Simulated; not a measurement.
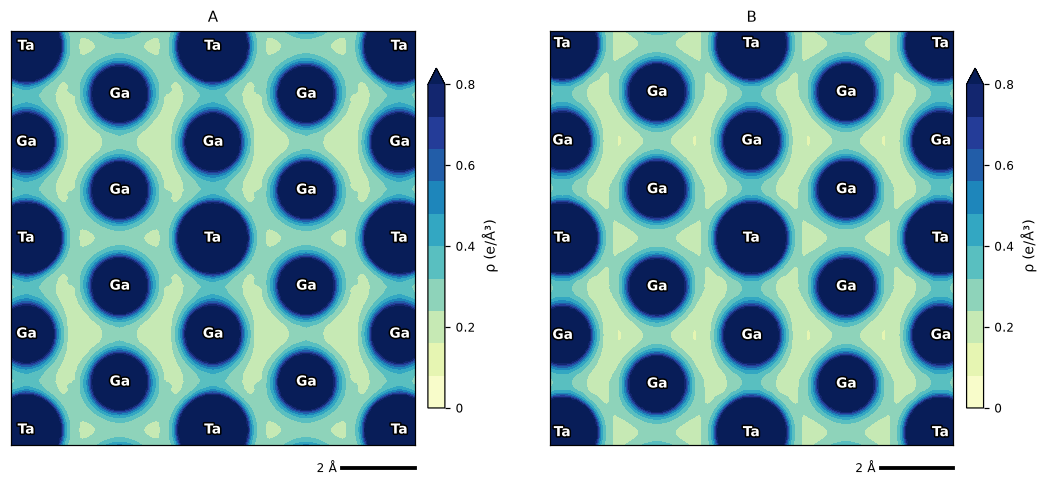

TaGa₃. The valence charge density (pseudo) of two cells that differ in size, on the (110) plane of each (indices in the axes of the calculation cell), at one length scale and on one colour scale; one has 15.4 and the other 16.1 Å³ an atom.

These are results of Kohn-Sham DFT of a periodic cell, PBE, built-in PAW, not measurements.

The density is the valence pseudo-density of a PAW calculation; it isn't the true density close to the nuclei.

The larger cell:

```yaml
crystal:
  lattice:
    - [-1.89500, 1.89500, 4.47000]
    - [1.89500, -1.89500, 4.47000]
    - [1.89500, 1.89500, -4.47000]
  atoms:
    - { symbol: Ta, position: [0.00000, 0.00000, 0.00000] }
    - { symbol: Ga, position: [0.25000, 0.75000, 0.50000] }
    - { symbol: Ga, position: [0.75000, 0.25000, 0.50000] }
    - { symbol: Ga, position: [0.50000, 0.50000, 0.00000] }
```

The smaller cell: a = 5.141 Å, b = 5.141 Å, c = 5.141 Å, α = 137.36°, β = 137.36°, γ = 61.89°.

### Which is the denser cell? Describe the effect of the change.

Panel A is the smaller cell, by 4 % in volume. From the larger cell to the smaller, Ta–Ga goes from 2.68 to 2.64 Å, and the density at its midpoint from 0.32 to 0.36 e/Å³; Ga–Ga goes from 2.68 to 2.64 Å, and the density at its midpoint from 0.27 to 0.29 e/Å³; the pressure goes from 0.3 to 6 GPa.

Two timed runs behind this (PBE single point; inputs of 4 atoms) took 10 s of wall time each, on 2 threads of Intel Xeon at 2.7 GHz. Launch command: `dft run input.yaml --threads 2 --pin off --max-ram 5120MiB --backend cpu --events-out ev --progress --plain --runs-dir out`. The hosts were shared, and the program was a development build.
